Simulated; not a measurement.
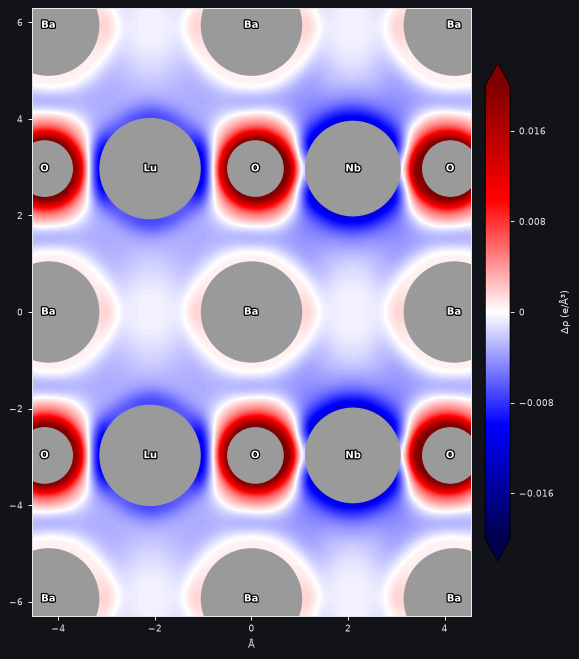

Ba2LuNbO6: difference of two self-consistent densities at the same geometry, ρ(r2SCAN) − ρ(PBE), on the (110) plane of the conventional cell. Grey discs cover the cores, where the PAW densities can't be compared. Cores are masked to 1.0 Å (Ba), 1.0 Å (Lu), 1.0 Å (Nb) and 0.6 Å (O).

Space group Fm-3m; not relaxed (largest force 0.6 eV/Å). The cell comes from a database of computed structures, not from a measurement.

Both runs: unnamed code, scalar-relativistic, plane waves and PAW, same cutoff, k-points and PAW files (made with PBE).

```yaml
crystal:
  lattice:
    - [8.40233, 0.00000, 0.00000]
    - [0.00000, 8.40233, 0.00000]
    - [0.00000, 0.00000, 8.40233]
  atoms:
    - { symbol: Ba, position: [0.75000, 0.25000, 0.25000] }
    - { symbol: Ba, position: [0.25000, 0.75000, 0.25000] }
    - { symbol: Ba, position: [0.25000, 0.25000, 0.75000] }
    - { symbol: Ba, position: [0.75000, 0.75000, 0.75000] }
    - { symbol: Ba, position: [0.25000, 0.25000, 0.25000] }
    - { symbol: Ba, position: [0.75000, 0.75000, 0.25000] }
    - { symbol: Ba, position: [0.75000, 0.25000, 0.75000] }
    - { symbol: Ba, position: [0.25000, 0.75000, 0.75000] }
    - { symbol: Lu, position: [0.50000, 0.00000, 0.00000] }
    - { symbol: Lu, position: [0.00000, 0.50000, 0.00000] }
    - { symbol: Lu, position: [0.00000, 0.00000, 0.50000] }
    - { symbol: Lu, position: [0.50000, 0.50000, 0.50000] }
    - { symbol: Nb, position: [0.00000, 0.00000, 0.00000] }
    - { symbol: Nb, position: [0.50000, 0.50000, 0.00000] }
    - { symbol: Nb, position: [0.50000, 0.00000, 0.50000] }
    - { symbol: Nb, position: [0.00000, 0.50000, 0.50000] }
    - { symbol: O, position: [0.50000, 0.25976, 0.00000] }
    - { symbol: O, position: [0.00000, 0.75976, 0.00000] }
    - { symbol: O, position: [0.00000, 0.25976, 0.50000] }
    - { symbol: O, position: [0.50000, 0.75976, 0.50000] }
    - { symbol: O, position: [0.00000, 0.00000, 0.24024] }
    - { symbol: O, position: [0.50000, 0.50000, 0.24024] }
    - { symbol: O, position: [0.50000, 0.00000, 0.74024] }
    - { symbol: O, position: [0.00000, 0.50000, 0.74024] }
    - { symbol: O, position: [0.50000, 0.00000, 0.25976] }
    - { symbol: O, position: [0.00000, 0.50000, 0.25976] }
    - { symbol: O, position: [0.00000, 0.00000, 0.75976] }
    - { symbol: O, position: [0.50000, 0.50000, 0.75976] }
    - { symbol: O, position: [0.24024, 0.00000, 0.00000] }
    - { symbol: O, position: [0.74024, 0.50000, 0.00000] }
    - { symbol: O, position: [0.74024, 0.00000, 0.50000] }
    - { symbol: O, position: [0.24024, 0.50000, 0.50000] }
    - { symbol: O, position: [0.00000, 0.24024, 0.00000] }
    - { symbol: O, position: [0.50000, 0.74024, 0.00000] }
    - { symbol: O, position: [0.50000, 0.24024, 0.50000] }
    - { symbol: O, position: [0.00000, 0.74024, 0.50000] }
    - { symbol: O, position: [0.75976, 0.00000, 0.00000] }
    - { symbol: O, position: [0.25976, 0.50000, 0.00000] }
    - { symbol: O, position: [0.25976, 0.00000, 0.50000] }
    - { symbol: O, position: [0.75976, 0.50000, 0.50000] }
```

Question: What differs between the two levels of theory?

Answer: Against PBE, and outside the masked cores, the largest gain lies at the edge of the masked core of O, and the largest loss lies at the edge of the masked cores of Lu and Nb.
Bader charges are Ba +1.54, Lu +2.11, Nb +2.72 and O −1.32 e with PBE and Ba +1.59, Lu +2.18, Nb +2.84 and O −1.37 e with r2SCAN.
At this volume the pressure is 1 GPa with PBE and −2 GPa with r2SCAN.
The gap on the mesh is 2.91 eV with PBE and 3.30 eV with r2SCAN.

Run times: 72 s (r2SCAN) and 64 s (base cell), on 2 threads of Arm Neoverse N1, on a shared host.
